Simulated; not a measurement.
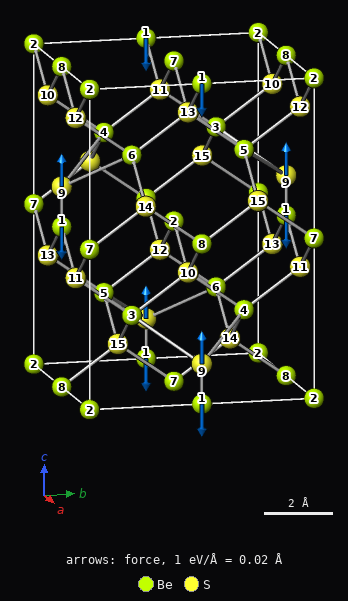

Starting geometry of a defect cell of composition Be8S7 (cell charge +2) (started half-way along a vacancy jump, in the symmetry of that start) with the computed forces as blue arrows. Style: ball-and-stick. Shown: the conventional cell (2 times the calculation's cell), from a free direction. Lengths and directions refer to the drawn axes.

Theory: DFT PBE, scalar-relativistic, plane waves, PAW. Settings: plane-wave cutoff 420 eV; k-point mesh 4 × 4 × 4; occupations gaussian; smearing width 0.05 eV; no spin polarisation; atoms relaxed in a fixed cell; force threshold 0.02 eV/Å; at most 60 steps.

Q: Is this structure relaxed? If not, where do the atoms go?

A: It isn't relaxed: the largest force vector, on Be atoms, is 52.45 eV/Å. The final displacements follow the starting forces only in part (cosine between the two patterns 0.54). The atom that moves furthest is Be1 (0.59 Å along −c). Largest moves by element: Be 0.59 Å, S 0.35 Å. The cell doesn't change. Among the contacts that change: Be1–S9 1.219 → 2.028 Å, Be3–S9 2.726 → 2.519 Å, Be2–S10 2.111 → 1.921 Å, Be3–S11 2.111 → 2.158 Å. Bond angles that change, for instance: Be5–S13–Be6 109.5° → 131.5°, Be5–S12–Be6 109.5° → 88.4°, S10–Be2–S12 109.5° → 128.2°. After 6 geometry steps the energy has fallen by 13.042 eV per cell of the calculation. Largest force component: 52 eV/Å at the start, 0.011 eV/Å at the end.

Limits of the set-up: the periodic images lie only 6.9 Å apart, so the values are limited by the cell's size; the cell is charged, on a uniform background, and energies carry no finite-size correction.

Time and hardware: the PBE relaxation behind this (15 atoms in its input) needed 38 s of wall time on 4 threads of Arm Neoverse V1, with a peak memory of 0.62 GiB. Launch command: `dft run input.yaml --threads 4 --pin off --max-ram 9216MiB --backend cpu --events-out ev --progress --plain --runs-dir out`. The host was shared with other jobs. The program was a development build.
